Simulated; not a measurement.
NaAl$_{8}$Ga$_{8}$P$_{16}$ (cell with a defect)

The calculation's input:

```
crystal:
  lattice:
    - [0.0, -7.7921502988, 5.5019999418]
    - [0.0, 7.7921502988, 5.5019999418]
    - [-7.7921502988, 0.0, -5.5019999418]
  atoms:
    - { symbol: Al, position: [0.5, 0.25, 0.25] }
    - { symbol: Al, position: [0.25, 0.5, 0.25] }
    - { symbol: Al, position: [0.75, 0.0, 0.25] }
    - { symbol: Al, position: [0.0, 0.75, 0.25] }
    - { symbol: Al, position: [0.75, 0.5, 0.75] }
    - { symbol: Al, position: [1.0087101264, 0.2497814134, 0.7535684271], spin: 0.091 }
    - { symbol: Al, position: [0.5049409971, 0.7576485928, 0.7474135115], spin: 0.091 }
    - { symbol: Al, position: [0.25, 0.0, 0.75] }
    - { symbol: Ga, position: [0.490203606, -0.0135985047, 0.4868956858], spin: 0.091 }
    - { symbol: Ga, position: [0.25, 0.25, 0.5] }
    - { symbol: Ga, position: [0.7499393146, 0.7625042004, 0.4998998867], spin: 0.091 }
    - { symbol: Ga, position: [0.0, 0.5, 0.5] }
    - { symbol: Ga, position: [0.7492493979, 0.2418165292, 0.9979391446], spin: 0.091 }
    - { symbol: Ga, position: [0.999370019, 0.9987394522, 0.9987071166], spin: 0.091 }
    - { symbol: Ga, position: [0.5, 0.5, 1.0] }
    - { symbol: Ga, position: [0.25, 0.75, 1.0] }
    - { symbol: P, position: [0.2505782759, 0.0005782759, 0.0] }
    - { symbol: P, position: [-0.0164124808, 0.2418010245, -0.0053425279], spin: 0.091 }
    - { symbol: P, position: [0.5005782759, 0.7505782759, 0.0] }
    - { symbol: P, position: [0.7505782759, 0.5005782759, 0.0] }
    - { symbol: P, position: [0.5005782759, 0.2505782759, 0.5] }
    - { symbol: P, position: [0.7454884055, 0.0095972334, 0.4974290816], spin: 0.091 }
    - { symbol: P, position: [0.2505782759, 0.5005782759, 0.5] }
    - { symbol: P, position: [0.0005782759, 0.7505782759, 0.5] }
    - { symbol: P, position: [0.7494217241, 0.2494217241, 0.25] }
    - { symbol: P, position: [0.4994217241, 0.4994217241, 0.25] }
    - { symbol: P, position: [0.9994217241, 0.9994217241, 0.25] }
    - { symbol: P, position: [0.2494217241, 0.7494217241, 0.25] }
    - { symbol: P, position: [0.9994217241, 0.4994217241, 0.75] }
    - { symbol: P, position: [0.2494217241, 0.2494217241, 0.75] }
    - { symbol: P, position: [0.7635545423, 0.7648742541, 0.7659025318], spin: 0.091 }
    - { symbol: P, position: [0.4847041059, 0.9936323474, 0.7433543286], spin: 0.091 }
    - { symbol: Na, position: [0.7630304751, 0.0071738131, 0.7608233045], spin: 0.091 }
  host:
    lattice:
      - [3.8960751494, 0.0, 0.0]
      - [0.0, 3.8960751494, 0.0]
      - [0.0, 0.0, 5.5019999418]
    atoms:
      - { symbol: Al, position: [0.5, 0.5, 0.5] }
      - { symbol: Ga, position: [0.0, 0.0, 0.0] }
      - { symbol: P, position: [0.0, 0.5, 0.2511565517] }
      - { symbol: P, position: [0.5, 0.0, 0.7488434483] }
basis:
  ecutwfc: 420
  xc_grid: 2
kpoints:
  mp_grid: { grid: [2, 2, 2], shift: [0.5, 0.5, 0.5] }
hamiltonian:
  xc: pbe
scf:
  occupations: { method: gaussian, width: 0.01 }
output:
  forces: true
  stress: false
  eigenvalues: true
  populations: true
  charged_corrections:
    defect_position: [0.75, 0.0, 0.75]
    epsilon: [[11.5754, 0.0, 0.0], [0.0, 11.5754, 0.0], [0.0, 0.0, 11.6347]]
  write_density: true
  write_potential: true
  elf: true
  volumetric_format: npy
magnetization:
  spin_polarized: true
relax:
  adjacent_minimum: "off"
  f_tol: 0.025
  max_steps: 45
```

Command:

```sh
dft run input.yaml --threads 4 --pin off --max-ram 10240MiB --backend cpu --events-out ev --progress --plain --runs-dir out
```

The fields are those of the run's last geometry, not of the input's.

Spin-polarised.

Computed with an electronic-structure code, DFT PBE, scalar-relativistic, plane waves, PAW.

What will maps of the valence pseudo-density and electron localisation function show?

Al–P (2.36 Å): ρ at the midpoint is about 0.52 e/Å³; the ELF peaks at about 0.95 between the atoms.
Ga–P (2.36 Å): ρ is about 0.52 e/Å³ halfway; the ELF peaks at about 0.90 in the valence shell of P, 0.8 Å from its nucleus, and is about 0.75 at the midpoint.
Na–P (2.49 Å): ρ is about 0.24 e/Å³ halfway; the ELF peaks at about 0.75 in the valence shell of P, 0.8 Å from its nucleus, and is about 0.40 at the midpoint.
Ga–P (2.48 Å): the density is about 0.47 e/Å³ at the midpoint, with its minimum of 0.42 e/Å³ about 1.1 Å from Ga; the ELF peaks at about 0.90 in the valence shell of P, 0.8 Å from its nucleus, and is about 0.75 at the midpoint.

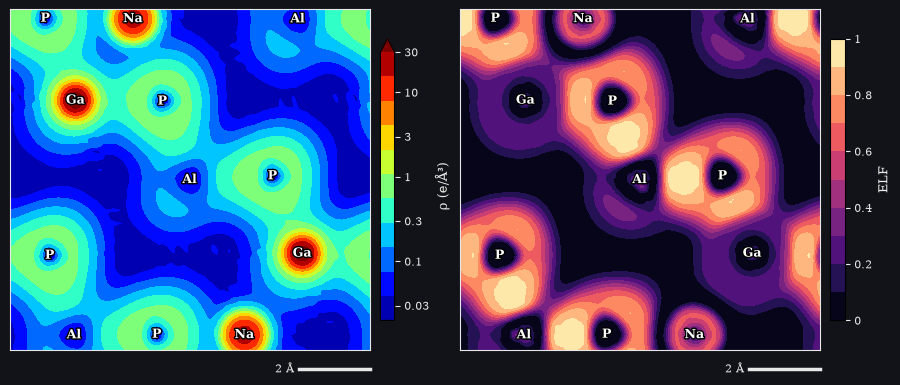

Computed valence pseudo-density and electron localisation function on the (010) plane of the calculation cell, in this order. 

Core electrons are frozen (PAW), and the valence fields are smoothed inside the atomic spheres.

The PBE relaxation behind this (33 atoms in its input) took 2.1 min of wall time on 4 threads of Intel Xeon 6975P-C (Granite Rapids), with a peak memory of 2.3 GiB. The machine was shared, so the time is rough. The program was a development build.
